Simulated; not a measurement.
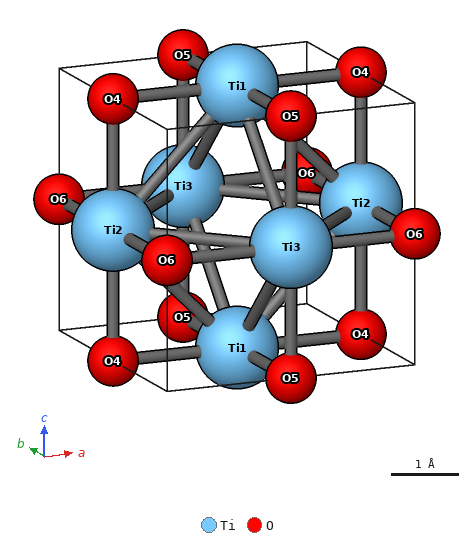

The structure (ball-and-stick view of the cell of the calculation, seen slightly off an axis; atoms are numbered from 1 in the order of the input). An atom can appear more than once, as a periodic image. Near neighbours in the periodic cell (some may lie outside the picture): Ti has 4 O at 2.04 Å and 8 Ti at 2.89 Å; O has 4 Ti at 2.04 Å.

## Single-point calculation, with input and output: TiO

TiO (Pm-3m, 6 atoms in the cell), computed with DFT r2SCAN, scalar-relativistic, plane waves, PAW, spin-polarised.

The structure derives from a Materials Project entry. Figures and captions count atoms from 1; the log counts them from 0 in places.

Log:
```
Engine: dft, x86_64-unknown-linux-gnu
Pseudopotentials: kind: paw
Pseudopotential: Ti, paw, valence charge 12, recommended cutoff 500 eV (meta_gga), Ti.paw
Pseudopotential: O, paw, valence charge 6, recommended cutoff 500 eV (meta_gga), O.paw
Functional definition: r2SCAN
  parameter k0 = 0.174
  parameter k1 = 0.065
  parameter a1 = 4.9479
  exchange = r2scan_x(k0 = k0, k1 = k1, a1 = a1)
  correlation = r2scan_c
Crystal: 6 atoms, lattice volume = 68.251 Å³
Basis set: ecut = 500 eV, 1743 PW (Γ), exchange–correlation on 120×120×120 points (64 copies of the dense FFT grid, shifted against one another)
Bands: 34, of which v1, the nominal top of the filled ones, is band 27 counted from 1 (26 counted from 0)
Symmetry: 16 space group operations
Space group: P4/mmm (ITA 123), of the structure as read, at distance tolerance 4.1e-5 Å
Magnetic group: BNS 123.339 (UNI 999), of the structure as read, at distance tolerance 4.1e-5 Å
k-points: 126 of 1000
Non-local potential: Ti, projectors of the file, l = 0: 3, l = 1: 2, l = 2: 3, l = 3: 1
Non-local potential: O, projectors of the file, l = 0: 2, l = 1: 2, l = 2: 1
PAW form: soft (Blöchl's): semilocal exchange-correlation on the pseudo side does not see the compensation charge
PAW frozen core: Ti, regenerated for the run's functional (the file was generated under x = pbe(κ = 0.804, μ = 0.2195149727645171), c = pbe(β = 0.06672455060314922))
PAW frozen core: O, regenerated for the run's functional (the file was generated under x = pbe(κ = 0.804, μ = 0.2195149727645171), c = pbe(β = 0.06672455060314922))
PAW one-centre angular grid: Ti, 590 points (default); XC on 160 Gauss nodes
PAW one-centre angular grid: O, 302 points (default); XC on 160 Gauss nodes
Initial density: superposition of atomic densities (chi_scale 0.1, normalization cell, long waves kept (reshape's long-wave potential 0.03 eV rms))
Starting moments: Σ|m| = 1 μB on 1 of 6 sites
Initial wavefunctions: pseudopotential atomic-orbital guess
Functional: x = r2scan, c = r2scan; τ floored in thin density (d = 2e-4 eV/Å³)
SCF iter   1: F=-9223.221590 eV  HF=-9227.724538 eV  |F-HF|=4.50e0  |Δ(HF+E_count)|=         —  Δρ=4.68e-2 (↑4.37e-2 ↓4.68e-2)  dr2=6.28e0  dr2_τ=3.55e-2  dr2_m=2.06e-1  M=0.700 μB ∫|m|=0.796 μB  β_m=0.30  ethr=3.10e-3  ⟨swp⟩=5.3  Hψ=35309  notcnv=0
preconditioner: auto → Kerker (q_TF=auto, 2.624 Å⁻¹)  [metal: Δε(μ)=0.004 eV  Ē_g=8.512 eV  σ=0.100 eV  W_gap=0.02  n_scr=18 (ndim 8)  ℏωp=24.6 eV  f_vac=0.000  D(μ)=4.44/eV (n_scr^D=32)]
spin=Collinear: Kerker preconditioning applied to the charge; magnetization (m = ρ↑ − ρ↓) channel mixes plain (no charge-response kernel on spin).
SCF iter   2: F=-9226.294047 eV  HF=-9227.238081 eV  |F-HF|=9.44e-1  |Δ(HF+E_count)|=   4.86e-1  Δρ=2.61e-2 (↑2.61e-2 ↓2.53e-2)  dr2=2.16e0  dr2_τ=1.91e-2  dr2_m=1.36e-1  M=0.702 μB ∫|m|=0.772 μB  β_m=0.30  ethr=3.10e-3  ⟨swp⟩=2.0  Hψ=15694  notcnv=0  defer=396  κ⁻¹=1.0e0(r=1)
SCF iter   3: F=-9226.766501 eV  HF=-9227.206423 eV  |F-HF|=4.40e-1  |Δ(HF+E_count)|=   3.17e-2  Δρ=1.88e-2 (↑1.88e-2 ↓1.74e-2)  dr2=1.16e0  dr2_τ=5.09e-3  dr2_m=8.11e-2  M=0.721 μB ∫|m|=0.777 μB  β_m=0.30  ethr=3.10e-3  ⟨swp⟩=2.1  Hψ=12071  notcnv=0  defer=388  κ⁻¹=2.1e-2(r=2)
SCF iter   4: F=-9227.011512 eV  HF=-9226.979375 eV  |F-HF|=3.21e-2  |Δ(HF+E_count)|=   2.27e-1  Δρ=1.21e-2 (↑1.21e-2 ↓1.14e-2)  dr2=1.36e-1  dr2_τ=4.42e-3  dr2_m=4.90e-2  M=0.734 μB ∫|m|=0.775 μB  β_m=0.30  ethr=2.15e-3  ⟨swp⟩=2.8  Hψ=16306  notcnv=0  defer=394  κ⁻¹=3.9e-3(r=3)
SCF iter   5: F=-9227.034873 eV  HF=-9226.985613 eV  |F-HF|=4.93e-2  |Δ(HF+E_count)|=   6.24e-3  Δρ=9.05e-3 (↑8.95e-3 ↓9.05e-3)  dr2=4.88e-2  dr2_τ=1.77e-3  dr2_m=2.97e-2  M=0.748 μB ∫|m|=0.784 μB  β_m=0.30  ethr=2.53e-4  ⟨swp⟩=2.3  Hψ=14965  notcnv=0  defer=372  κ⁻¹=1.4e-3(r=4)
SCF iter   6: F=-9227.038553 eV  HF=-9227.034202 eV  |F-HF|=4.35e-3  |Δ(HF+E_count)|=   4.86e-2  Δρ=6.03e-3 (↑5.21e-3 ↓6.03e-3)  dr2=1.08e-2  dr2_τ=4.89e-4  dr2_m=1.77e-2  M=0.768 μB ∫|m|=0.799 μB  β_m=0.30  ethr=9.05e-5  ⟨swp⟩=2.5  Hψ=16538  notcnv=0  defer=372  κ⁻¹=7.6e-5(r=5)
SCF iter   7: F=-9227.044699 eV  HF=-9227.037806 eV  |F-HF|=6.89e-3  |Δ(HF+E_count)|=   3.60e-3  Δρ=4.81e-3 (↑4.81e-3 ↓4.25e-3)  dr2=2.95e-3  dr2_τ=3.16e-4  dr2_m=1.21e-2  M=0.782 μB ∫|m|=0.809 μB  β_m=0.30  ethr=1.99e-5  ⟨swp⟩=2.1  Hψ=11656  notcnv=0  defer=372  κ⁻¹=6.6e-5(r=6)
SCF iter   8: F=-9227.044485 eV  HF=-9227.042779 eV  |F-HF|=1.71e-3  |Δ(HF+E_count)|=   4.97e-3  Δρ=3.74e-3 (↑3.70e-3 ↓3.74e-3)  dr2=3.73e-3  dr2_τ=2.09e-4  dr2_m=7.77e-3  M=0.801 μB ∫|m|=0.824 μB  β_m=1.20  ethr=5.46e-6  ⟨swp⟩=2.0  Hψ=14340  notcnv=0  defer=372
Mixer restart at iter 8: flushing history
spin-set hold released at iteration 8 (site moments contracting): the magnetisation degrees of freedom join the quasi-Newton model from the next iteration; the mixer history was flushed
SCF iter   9: F=-9227.049320 eV  HF=-9227.044799 eV  |F-HF|=4.52e-3  |Δ(HF+E_count)|=   2.02e-3  Δρ=1.30e-3 (↑1.30e-3 ↓1.28e-3)  dr2=1.30e-3  dr2_τ=8.21e-5  dr2_m=8.14e-4  M=0.882 μB ∫|m|=0.898 μB  β_m=1.20  ethr=5.46e-6  ⟨swp⟩=2.0  Hψ=16085  notcnv=0  defer=371  κ⁻¹=1.0e0(r=1)
SCF iter  10: F=-9227.051786 eV  HF=-9227.048103 eV  |F-HF|=3.68e-3  |Δ(HF+E_count)|=   3.30e-3  Δρ=1.00e-3 (↑1.00e-3 ↓9.64e-4)  dr2=6.15e-4  dr2_τ=4.28e-5  dr2_m=5.16e-4  M=0.954 μB ∫|m|=0.968 μB  β_m=1.20  ethr=2.40e-6  ⟨swp⟩=2.0  Hψ=12844  notcnv=0  defer=370  κ⁻¹=3.5e-2(r=2)
SCF iter  11: F=-9227.055186 eV  HF=-9227.051878 eV  |F-HF|=3.31e-3  |Δ(HF+E_count)|=   3.77e-3  Δρ=6.62e-4 (↑6.62e-4 ↓5.01e-4)  dr2=2.99e-4  dr2_τ=1.35e-5  dr2_m=1.71e-4  M=1.085 μB ∫|m|=1.098 μB  β_m=1.20  ethr=1.14e-6  ⟨swp⟩=2.3  Hψ=16691  notcnv=0  defer=369  κ⁻¹=5.1e-3(r=3)
SCF iter  12: F=-9227.057350 eV  HF=-9227.055081 eV  |F-HF|=2.27e-3  |Δ(HF+E_count)|=   3.20e-3  Δρ=3.90e-4 (↑3.90e-4 ↓2.61e-4)  dr2=1.22e-4  dr2_τ=3.81e-6  dr2_m=4.84e-5  M=1.190 μB ∫|m|=1.204 μB  β_m=1.20  ethr=5.53e-7  ⟨swp⟩=2.4  Hψ=17368  notcnv=0  defer=357  κ⁻¹=3.2e-3(r=4)
SCF iter  13: F=-9227.058709 eV  HF=-9227.057938 eV  |F-HF|=7.71e-4  |Δ(HF+E_count)|=   2.86e-3  Δρ=1.46e-4 (↑1.46e-4 ↓1.18e-4)  dr2=2.38e-5  dr2_τ=4.02e-7  dr2_m=2.39e-6  M=1.298 μB ∫|m|=1.314 μB  β_m=1.20  ethr=2.26e-7  ⟨swp⟩=3.0  Hψ=18385  notcnv=0  defer=350  κ⁻¹=3.5e-4(r=5)
SCF iter  14: F=-9227.058866 eV  HF=-9227.058699 eV  |F-HF|=1.68e-4  |Δ(HF+E_count)|=   7.61e-4  Δρ=1.33e-4 (↑1.33e-4 ↓1.16e-4)  dr2=1.06e-5  dr2_τ=4.43e-7  dr2_m=5.80e-6  M=1.322 μB ∫|m|=1.339 μB  β_m=1.20  ethr=4.41e-8  ⟨swp⟩=2.1  Hψ=15388  notcnv=0  defer=350  κ⁻¹=1.3e-4(r=6)
SCF iter  15: F=-9227.058932 eV  HF=-9227.058851 eV  |F-HF|=8.06e-5  |Δ(HF+E_count)|=   1.52e-4  Δρ=8.74e-5 (↑8.74e-5 ↓7.64e-5)  dr2=7.54e-6  dr2_τ=1.79e-7  dr2_m=1.41e-6  M=1.343 μB ∫|m|=1.361 μB  β_m=1.20  ethr=1.97e-8  ⟨swp⟩=2.4  Hψ=15298  notcnv=0  defer=350  κ⁻¹=9.5e-5(r=7)
SCF iter  16: F=-9227.058955 eV  HF=-9227.058947 eV  |F-HF|=7.96e-6  |Δ(HF+E_count)|=   9.65e-5  Δρ=7.33e-5 (↑7.33e-5 ↓6.41e-5)  dr2=9.79e-7  dr2_τ=1.57e-7  dr2_m=2.71e-6  M=1.354 μB ∫|m|=1.373 μB  β_m=1.20  ethr=1.40e-8  ⟨swp⟩=2.1  Hψ=15173  notcnv=0  defer=350  κ⁻¹=3.0e-5(r=8)
SCF iter  17: F=-9227.058966 eV  HF=-9227.058959 eV  |F-HF|=6.91e-6  |Δ(HF+E_count)|=   1.20e-5  Δρ=1.63e-5 (↑1.57e-5 ↓1.63e-5)  dr2=3.07e-7  dr2_τ=5.82e-9  dr2_m=2.27e-8  M=1.367 μB ∫|m|=1.386 μB  β_m=1.20  ethr=1.81e-9  ⟨swp⟩=3.0  Hψ=17224  notcnv=0  defer=350  κ⁻¹=1.8e-4(r=8)
SCF iter  18: F=-9227.058967 eV  HF=-9227.058964 eV  |F-HF|=3.12e-6  |Δ(HF+E_count)|=   4.70e-6  Δρ=1.02e-5 (↑1.02e-5 ↓9.23e-6)  dr2=1.12e-7  dr2_τ=1.94e-9  dr2_m=5.25e-9  M=1.369 μB ∫|m|=1.388 μB  β_m=1.20  ethr=5.69e-10  ⟨swp⟩=2.0  Hψ=15136  notcnv=0  defer=350  κ⁻¹=7.1e-5(r=8)
SCF iter  19: F=-9227.058968 eV  HF=-9227.058967 eV  |F-HF|=8.82e-7  |Δ(HF+E_count)|=   2.69e-6  Δρ=6.67e-6 (↑6.67e-6 ↓5.07e-6)  dr2=3.55e-8  dr2_τ=9.45e-10  dr2_m=9.67e-9  M=1.370 μB ∫|m|=1.390 μB  β_m=1.20  ethr=1.85e-10  ⟨swp⟩=10.3  Hψ=35559  notcnv=0  κ⁻¹=5.4e-5(r=8)
iter 20 did not close the SCF: its close was put off for a magnetic moment that had not settled (scf_convergence_deferred on its scf_iter line)
SCF iter  20: F=-9227.058968 eV  HF=-9227.058968 eV  |F-HF|=9.34e-8  |Δ(HF+E_count)|=   9.38e-7  Δρ=3.90e-6 (↑3.90e-6 ↓2.92e-6)  dr2=1.26e-8  dr2_τ=3.20e-10  dr2_m=3.73e-9  M=1.372 μB ∫|m|=1.391 μB  β_m=1.20  ethr=6.58e-11  ⟨swp⟩=4.9  Hψ=29335  notcnv=0  κ⁻¹=1.4e-5(r=8)
SCF iter  21: F=-9227.058968 eV  HF=-9227.058968 eV  |F-HF|=3.65e-8  |Δ(HF+E_count)|=   9.05e-8  Δρ=1.65e-6 (↑1.48e-6 ↓1.65e-6)  dr2=3.32e-9  dr2_τ=6.01e-11  dr2_m=4.40e-10  M=1.372 μB ∫|m|=1.392 μB  ethr=2.34e-11  ⟨swp⟩=2.1  Hψ=26623  notcnv=0
SCF 1 converged in 21 iterations: F = -9227.058968 eV  dr2 = 3.32e-9
  greatest PAW one-centre occupation: 1.002 electrons in one spin orbital (limit 2), on the Ti atom at site 1 (counted from 0), in its partial waves of l = 1
```

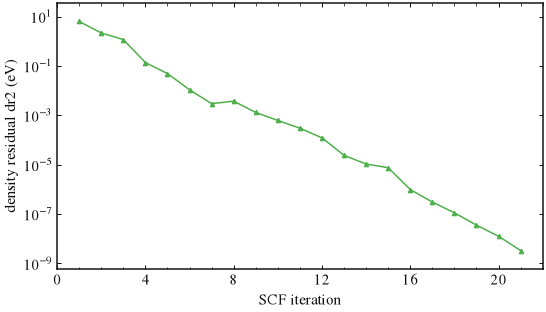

Convergence of the self-consistent field: density residual dr2 against the SCF iteration. The residual falls almost steadily, with no more than small rises.

```
this state was not tested for a lower state beside it, because the mixer in use, unlike msr1, does not test its closes by its own steps (another_mixer; see scf.mixing.algorithm and scf.lower_state_search)
SCF converged after 21 iterations
Magnetization: 1.3722 μB (27.6861 up, 26.3139 down)
Absolute magnetization: 1.3930 μB (∫|ρ↑−ρ↓|, with the PAW one-centre terms)
Spin contamination: 0.0031 ħ² per cell (⟨S²⟩ above its minimum at these occupations)
Per-site moments (μB) at R_I (Å): [(0.25753708812221077, 0.8428752750000001), (0.2577264214306042, 0.8428752750000001), (0.2577264214306044, 0.8428752750000001), (0.002589701850275252, 0.8428752750000001), (0.0025897018502753204, 0.8428752750000001), (0.0025772473304413357, 0.8428752750000001)]
Free energy (F): -9227.058968 eV
Harris-Foulkes:  -9227.058968 eV  (|F-HF|=3.65e-8)
Internal energy: -9227.041710 eV  (E = F + TS)
E sigma→0 (E₀):  -9227.050339 eV
Entropy (-TS):   -0.017258 eV (-2.876 meV/atom)
Fermi energy:    12.867608 eV
--- Per-component energies (eV) ---
  E_band       = -515.687271
  E_kinetic    = 1350.832637
  E_local      = -3338.791936  (includes V_loc(G=0)·N_el)
  E_nonlocal   = 160.498739
  E_hartree    = 1316.096905
  E_xc         = -501.934396
  E_vxc        = -719.550774  (∫ρ·V_xc dr)
  E_paw        = -3648.840409  (= ΣΔE_a)
  E_vpaw       = -648.693291  (= ΣTr[D̂ρ^β])
  E_aug_tail   = 0.003204  (compensation charges beyond the density's cutoff)
  E_vtau       = 47.820238  (kinetic-family band-sum trace: ∫τ·v_τ [+ j·A + Jᵃ·Aᵃ] dr)
  E_ewald      = -4564.050259
  E_core_change = -0.856194  (= ΣΔE_core)
  E_smearing   = -0.017258  (= −TS)
  E_closure    = -0.000000  (closes the sum)
  Σ components = -9227.058968   (vs F -9227.058968, Δ=0.00e0)
--- Forces (eV/Å), atoms counted from 1 ---
  atom   1  Ti     0.00000000    -0.00000000     0.00000000
  atom   2  Ti     0.00000000     0.00000000     0.00000000
  atom   3  Ti    -0.00000000     0.00000000     0.00000000
  atom   4  O      0.00000000     0.00000000     0.00000000
  atom   5  O      0.00000000     0.00000000     0.00000000
  atom   6  O     -0.00000000     0.00000000     0.00000000
  max |Σ_I F_I| component: 6.00e-29 eV/Å
--- Stress (GPa, compression-positive) ---
       -4.335971       0.000000       0.000000
        0.000000      -4.335971       0.000000
        0.000000       0.000000      -4.334399
  P = ⅓ Tr σ = -4.3354 GPa (-43.354 kbar)
--- Band table (eV; the first three rows and the last of 252) ---
  k-point 0 ↑: bands = ["-46.9795", "-46.8362", "-46.8362", "-22.3924", "-22.3924", "-22.3924", "-22.1551", "-22.1551", "-22.1551", "-21.8239", "-21.8239", "-21.8238", "-8.3764", "-7.6215", "-7.6215", "7.1239", "7.1239", "7.1239", "8.4072", "8.5017", "8.5017", "8.5017", "9.6211", "9.6211", "9.6211", "11.1635", "11.1636", "11.1636", "14.2496", "14.2496", "14.2497", "14.9702", "14.9702", "15.3959"]
  k-point 1 ↑: bands = ["-46.9764", "-46.8393", "-46.8362", "-22.3863", "-22.3855", "-22.3855", "-22.1605", "-22.1572", "-22.1572", "-21.8375", "-21.8288", "-21.8288", "-8.3332", "-7.6219", "-7.5802", "6.9897", "7.1219", "7.1219", "8.2787", "8.4378", "8.4378", "8.4934", "9.5065", "9.5449", "9.5449", "11.1914", "11.3246", "11.3246", "14.2051", "14.3430", "14.3430", "14.9879", "15.0051", "15.5012"]
  k-point 2 ↑: bands = ["-46.9674", "-46.8481", "-46.8360", "-22.3685", "-22.3662", "-22.3662", "-22.1746", "-22.1639", "-22.1639", "-21.8750", "-21.8418", "-21.8418", "-8.2170", "-7.6241", "-7.4703", "6.6415", "7.1144", "7.1144", "7.7447", "8.2951", "8.2951", "8.6860", "9.3050", "9.3686", "9.3686", "11.2683", "11.7294", "11.7294", "14.0849", "14.5688", "14.5688", "14.9118", "15.0384", "15.6194"]
  k-point 125 ↓: bands = ["-46.4689", "-46.4686", "-46.4686", "-22.2258", "-22.2258", "-22.2257", "-21.8046", "-21.6126", "-21.6126", "-21.6125", "-21.1761", "-21.1759", "-6.9270", "-6.9270", "-6.9270", "5.3179", "5.5625", "5.5626", "5.5626", "6.3349", "6.3350", "6.3350", "9.6929", "9.6929", "12.5328", "12.5329", "12.5329", "13.4691", "15.8648", "15.8648", "15.8650", "15.9275", "15.9277", "15.9993"]
--- Löwdin populations: 6 sites ---
  site symbol       q [e]    m [muB]
     0     Ti     11.1789     0.4454
     1     Ti     11.1789     0.4457
     2     Ti     11.1789     0.4457
     3      O      6.7187    -0.0041
     4      O      6.7187    -0.0041
     5      O      6.7187    -0.0041
  spilling = 0.005690 (of n_electrons = 54.000000)
```

File populations.tsv:
```
# site	symbol	l	j	q_up	q_dn
# orbitals = lowdin
# n_electrons = 54.000000
# spilling = 0.005690
0	Ti	0_3S	-	0.959889	0.959171
0	Ti	0_4S	-	0.296841	0.275138
0	Ti	1_3P	-	2.994727	2.993687
0	Ti	2_3D	-	1.560703	1.138727
1	Ti	0_3S	-	0.959889	0.959171
1	Ti	0_4S	-	0.296843	0.275132
1	Ti	1_3P	-	2.994727	2.993687
1	Ti	2_3D	-	1.560849	1.138579
2	Ti	0_3S	-	0.959889	0.959171
2	Ti	0_4S	-	0.296843	0.275132
2	Ti	1_3P	-	2.994727	2.993687
2	Ti	2_3D	-	1.560849	1.138579
3	O	0_2S	-	0.872886	0.872893
3	O	1_2P	-	2.484425	2.488498
4	O	0_2S	-	0.872886	0.872893
4	O	1_2P	-	2.484425	2.488498
5	O	0_2S	-	0.872886	0.872893
5	O	1_2P	-	2.484418	2.488506
```

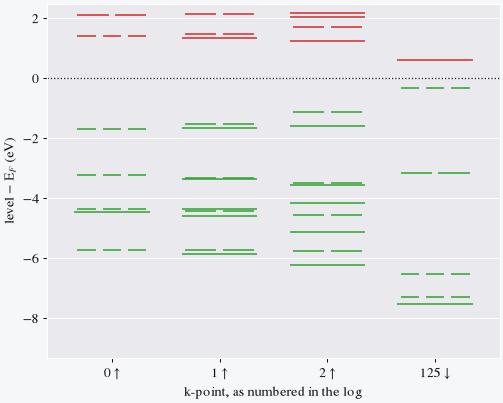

Kohn–Sham levels near the Fermi level (dotted) at the few k-points that the log prints; levels within 0.02 eV of each other stand side by side. The system is metallic on the full mesh.

This output came from the following input.

The input:
```yaml
crystal:
  lattice:
    - [4.086668, 0.0, 0.0]
    - [0.0, 4.086668, 0.0]
    - [0.0, 0.0, 4.086668]
  atoms:
    - { symbol: Ti, position: [0.5, 0.5, 0.0], spin: 1.0 }
    - { symbol: Ti, position: [0.0, 0.5, 0.5] }
    - { symbol: Ti, position: [0.5, 0.0, 0.5] }
    - { symbol: O, position: [0.0, 0.5, 0.0] }
    - { symbol: O, position: [0.5, 0.0, 0.0] }
    - { symbol: O, position: [0.0, 0.0, 0.5] }
basis:
  ecutwfc: 500
kpoints:
  mp_grid: { grid: [10, 10, 10] }
hamiltonian:
  xc: r2scan
scf:
  occupations: { method: gaussian, width: 0.1 }
  lower_state_search: "off"
output:
  forces: true
  stress: true
  eigenvalues: true
  populations: true
magnetization:
  spin_polarized: true
```

Run as:
```bash
dft run input.yaml --threads 1 --pin off --max-ram 2560MiB --backend cpu --events-out ev --progress --plain --runs-dir out
```

Summary:

| quantity | value |
| --- | --- |
| outcome | converged |
| space group (tolerance 0.01 Å) | Pm-3m (221) |
| electrons treated | 54 |
| free energy | −9227.0590 eV |
| Fermi energy | 12.868 eV |
| gap on the k-point mesh | none (metallic) |
| net moment of the cell | 1.37 μB |
| integrated absolute moment | 1.39 μB |
| pressure | −4.34 GPa |
| largest force (length of the vector) | under 0.001 eV/Å |
| hardware | 1 thread of Intel Xeon @ 2.50GHz (Skylake/Cascade Lake), 189 GiB of memory available, shared host |
| wall time | 4.2 min |
| peak memory | 0.87 GiB |

Notes:

The electronic state found may not be the lowest one. Warnings of the run: no lower state was ruled out.
